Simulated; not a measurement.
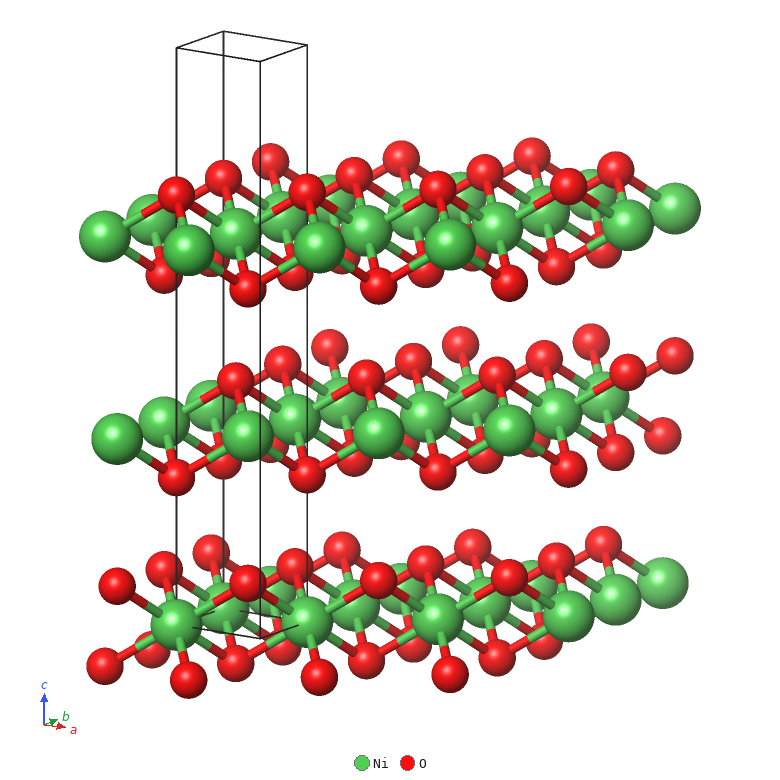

NiO₂ (space group R-3m, No. 166): the end point of a relaxation at fixed volume with DFT PBE+U+D3(BJ), scalar-relativistic, plane waves, PAW.

Bonds are taken as Ni–O below 2.1 Å; no other contact counts. Atoms with one bond or none are removed and atoms with two bonds are replaced by edges, until no such atom is left.

What kind of net remains, and which atoms are its nodes?

Answer. A binodal (3,6)-connected, two-periodic (layers) net: O is a 3-connected node; Ni is a 6-connected node, in the ratio 2:1.

Does the net have a name?

Answer. It is the kgd net, known from the layers of CdI2 (1T type).

How do the layers lie?

Answer. The layers lie parallel to (001).

Give the first five terms of the coordination sequence (nodes one, two, three … edges away).

Answer. O: 3, 12, 9, 24, 15; Ni: 6, 6, 18, 12, 30.

How many nodes does the smallest cycle have?

Answer. Four.

The PBE+U+D3(BJ) fixed-volume relaxation behind this (3 atoms in its input) took 41 s (wall time) on one thread of Intel Xeon 6975P-C (Granite Rapids). The host was shared, and the program was a development build.
